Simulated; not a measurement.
PtSe₂: several calculations on one system

**1. Relaxation**

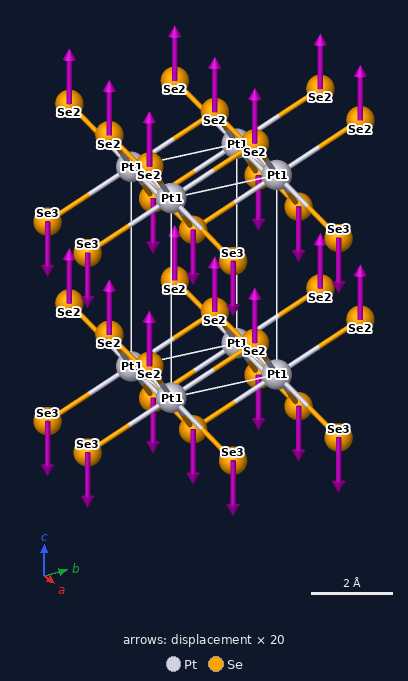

This is a relaxation of crystalline PtSe₂ (set up in P-3m1) (coarse preliminary run). The starting structure is drawn; purple arrows show the displacements (the part carried along by the change of the cell is left out), 20 times their true length.

The picture is a ball-and-stick view of the cell of the calculation, seen slightly off an axis.

These are results of DFT PBE+D3(BJ), scalar-relativistic, plane waves, PAW, not measurements. Set-up: plane-wave cutoff 420 eV; k-point mesh 6 × 6 × 4; occupations gaussian; smearing width 0.1 eV; no spin polarisation; cell and atoms relaxed; force threshold 0.05 eV/Å; at most 80 steps.

Describe the change and its energy.

The largest moves relative to the cell, 0.070 Å, are those of Se2 and Se3. Se3 goes along −c. Pt stays in place. The drawn cell changes as follows: a = b 3.724 → 3.764 Å (+1.1 %), c 5.062 → 4.865 Å (−3.9 %); the volume changes by −1.8 %. Near-neighbour distances that change, for instance: Pt1–Se2 2.495 → 2.526 Å. The space group stays P-3m1 (No. 164). Over 3 accepted moves (4 points after the start) the energy falls by 16.6 meV per atom. Largest force component: 0.6 eV/Å at the start, 0.0069 eV/Å at the end. The pressure goes from 3.49 to −0.03 GPa. The SCF was repeated once at an unchanged geometry on a basis and grid sized afresh for the cell, which shifted the energy by 0.1 meV per atom at most.

**2. Relaxation**

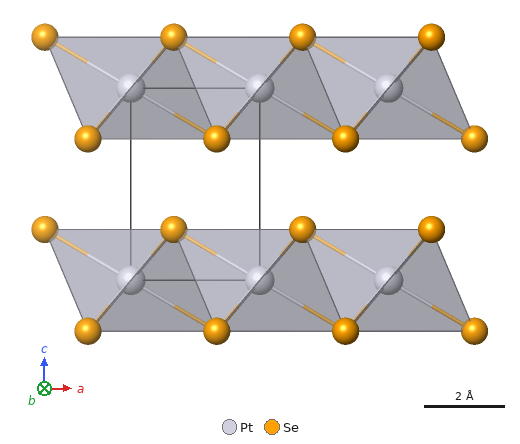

A crystal of PtSe2 (set up in P-3m1), before the relaxation. Style: polyhedral. Shown: the cell of the calculation, repeated 2 × 1 × 1 with one cell outlined, along the b axis.

All numbers below come from an electronic-structure code, DFT PBE+D3(BJ), scalar-relativistic, plane waves, PAW.

The input:
```yaml
crystal:
  lattice:
    - [3.7644458078, 0.0, 0.0]
    - [-1.8822229039, 3.2601057007, 0.0]
    - [0.0, 0.0, 4.8652988406]
  atoms:
    - { symbol: Pt, position: [0.0, 0.0, 0.0] }
    - { symbol: Se, position: [0.3333333333, 0.6666666667, 0.2644373451] }
    - { symbol: Se, position: [0.6666666667, 0.3333333333, 0.7355626549] }
basis:
  ecutwfc: 420
kpoints:
  mp_grid: { grid: [12, 12, 10] }
hamiltonian:
  xc: pbe
  dispersion: d3bj
scf:
  occupations: { method: gaussian, width: 0.1 }
output:
  forces: true
  stress: true
  eigenvalues: true
  write_density: true
  write_potential: true
  elf: true
  volumetric_format: npy
relax:
  adjacent_minimum: "off"
  f_tol: 0.005
  max_steps: 80
  cell: { stress_tol: 0.05 }
```

Run as
```bash
dft run input.yaml --threads 2 --pin off --max-ram 5120MiB --backend cpu --events-out ev --progress --plain --runs-dir out
```

Where does the relaxation end?

The energy falls by 0.2 meV per atom in 2 accepted moves (3 points after the start). Largest force component: 0.00032 eV/Å at the start, 0.00078 eV/Å at the end. The pressure goes from −0.07 to −0.02 GPa. At 1 point the geometry stayed and the basis and grid were re-selected for the new cell (energy shift of less than 0.05 meV per atom at most each time). The largest moves relative to the cell, 0.005 Å, are those of Se2 and Se3. Se2 goes along +c. Pt stays in place. Cell: a = b 3.764 → 3.772 Å (+0.2 %), c 4.865 → 4.822 Å (−0.9 %). Volume −0.5 %. The space group stays P-3m1 (No. 164). The run took 25 s on 2 threads of Arm Neoverse V2, on a shared host, peak memory 0.52 GiB.

History of the run:

```tsv
step	E − E(0), meV/atom	largest force component, eV/Å	pressure, GPa	volume, Å³/atom	note
0	0.00	0.0003	-0.07	19.903	
1	-0.24	0.0011	0.01	19.811	
2	-0.25	0.0008	-0.02	19.801	
3	-0.23	0.0008	-0.02	19.801	same geometry, new basis
```

After the run, drawn alike:

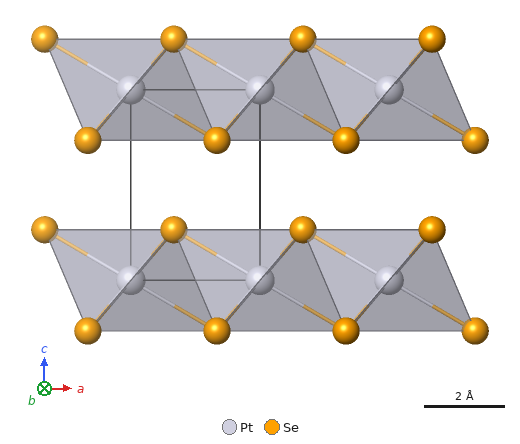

**3. A change**

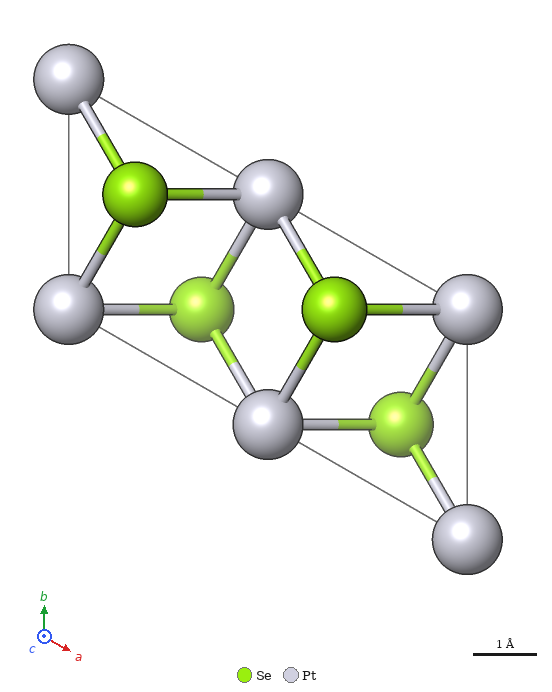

This is a slab of composition PtSe2 (cut from the P-3m1 phase). A ball-and-stick model of the 2 × 1 repeat of the cell, outlined in the plane, without the vacuum, seen along the c axis.

Computed with DFT PBE+D3(BJ), scalar-relativistic, plane waves, PAW. Set-up: plane-wave cutoff 420 eV; k-point mesh 12 × 12 × 1; occupations gaussian; smearing width 0.02 eV; no spin polarisation.

Now this is done to it. The sheet is strained in its plane (biaxially) by +4.0 %. The atoms are relaxed.

**Predict the response.**

Energy change: +35.3 meV per atom. In the plane the drawn cell goes a 7.414 → 7.710 Å (+4.0 %), b 3.707 → 3.855 Å (+4.0 %). The largest moves relative to the cell and the layer's centre, 0.081 Å, are those of Se atoms. Pt stays in place. Among the bonded contacts that change: Pt–Se 2.517 → 2.550 Å. The space group stays P-3m1 (No. 164).

Drawn alike, the variant:

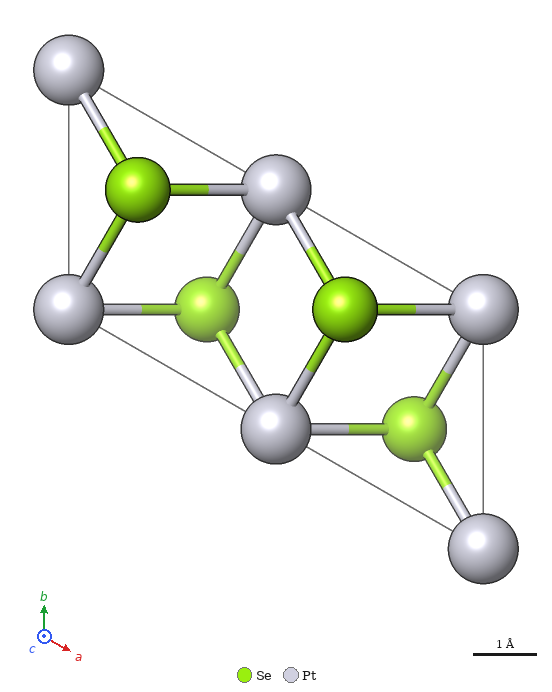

**4. Series**

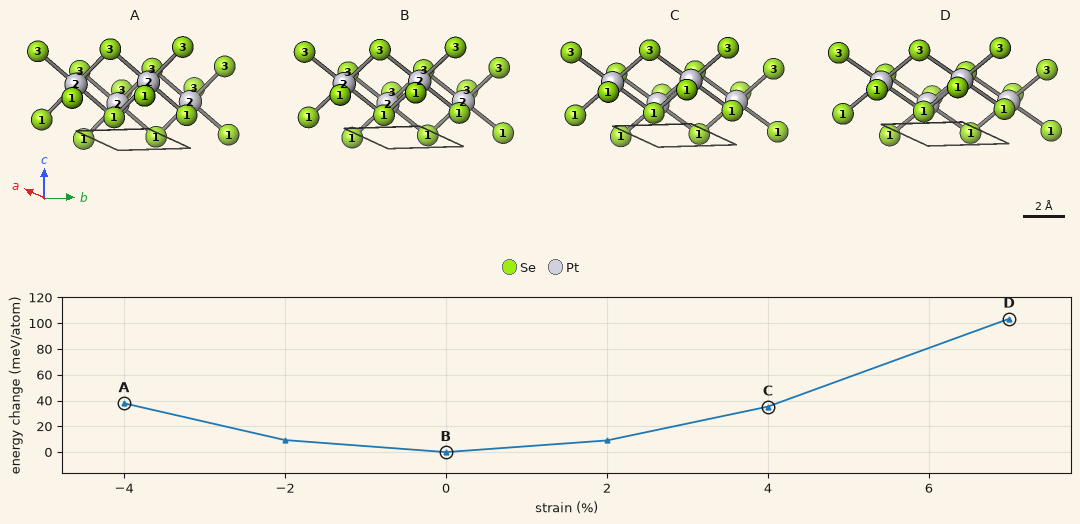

Members of a series of calculations on a slab of composition PtSe₂ (cut from the P-3m1 phase), marked on the first curve. A ball-and-stick model of the cell of the calculation, outlined in the plane, without the vacuum, seen from a free direction.

Computed with DFT PBE+D3(BJ), scalar-relativistic, plane waves, PAW. (plane-wave cutoff 420 eV; k-point mesh 12 × 12 × 1; occupations gaussian; smearing width 0.02 eV; no spin polarisation)

> Describe the series.

A sheet under strain in its plane, biaxially. A (strain −4.0 %): energy change 37.9 meV/atom. B (strain 0.0 %): energy change 0.0 meV/atom. C (strain 4.0 %): energy change 35.3 meV/atom. D (strain 7.0 %): energy change 104 meV/atom. The rest compares A with D. In the plane the drawn cell goes a 3.559 → 3.966 Å (+11.5 %), b 3.559 → 3.966 Å (+11.5 %). Among the bonded contacts that change: Pt–Se 2.493 → 2.579 Å.
